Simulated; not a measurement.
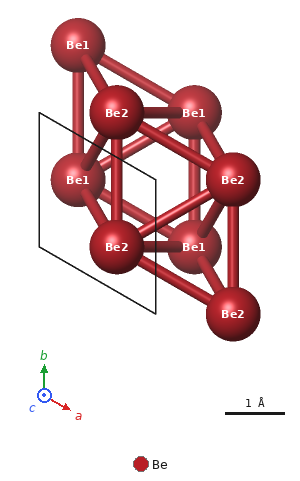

Energy scan for crystalline Be (P6_3/mmc), in which the cell is strained along y alone, with the atoms kept at their fractional coordinates. x, y and z are the Cartesian axes of the input. The picture shows the reference cell. The picture is a ball-and-stick view of the cell of the calculation, repeated 2 × 2 × 1 with one cell outlined, seen along the c axis.

Computed with DFT PBEsol, scalar-relativistic, plane waves, PAW. Set-up: plane-wave cutoff 420 eV; k-point mesh 24 × 24 × 14; occupations gaussian; smearing width 0.15 eV; no spin polarisation. Energies (free energies at the smearing named) are counted from the cell as listed in its source, which wasn't relaxed.

Input file:
```yaml
crystal:
  lattice:
    - [2.2995019849, 0.0, 0.0]
    - [-1.1497509925, 1.991427135, 0.0]
    - [0.0, 0.0, 3.6009]
  atoms:
    - { symbol: Be, position: [0.3333333333, 0.6666666667, 0.25] }
    - { symbol: Be, position: [0.6666666667, 0.3333333333, 0.75] }
basis:
  ecutwfc: 420
kpoints:
  mp_grid: { grid: [24, 24, 14] }
hamiltonian:
  xc: pbesol
scf:
  occupations: { method: gaussian, width: 0.15 }
output:
  forces: true
  stress: true
  eigenvalues: true
  write_density: true
  write_potential: true
  elf: true
  volumetric_format: npy
```

Run as
```bash
dft run input.yaml --threads 1 --pin off --max-ram 2560MiB --backend cpu --events-out ev --progress --plain --runs-dir out
```

Question: Give the energy at each point (the strain: −0.1000, −0.0750, −0.0500, −0.0250, 0.0000, 0.0250, 0.0500, 0.0750, 0.0875, 0.1000).

Answer:
```tsv
strain	energy change (meV/atom)
−0.1000	57.0
−0.0750	23.2
−0.0500	3.8
−0.0250	−3.3
0.0000	0.0
0.0250	11.8
0.0500	31.4
0.0750	58.1
0.0875	73.7
0.1000	90.6
```

The lowest computed point lies at the strain −0.025 (−3.3 meV/atom). The end points stand at 57.0 meV/atom (−0.10) and 90.6 meV/atom (0.10). The unrelaxed reference is under a pressure of −5.7 GPa, which tilts the curve. The distortion takes the space group from P6_3/mmc to Cmcm. At the strain −0.10 the cell of the drawing goes b 2.300 → 2.129 Å, γ 120.0° → 122.7°.

As a plot:

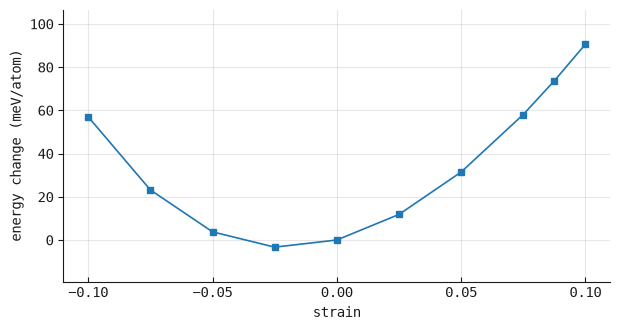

Run times: 10 of the runs behind this (PBEsol single point; inputs of 2 atoms) needed 4.5 to 9 s of wall time each (median 8.6 s), on one thread of Arm Neoverse V1. The hosts were shared with other jobs. The program was a development build.
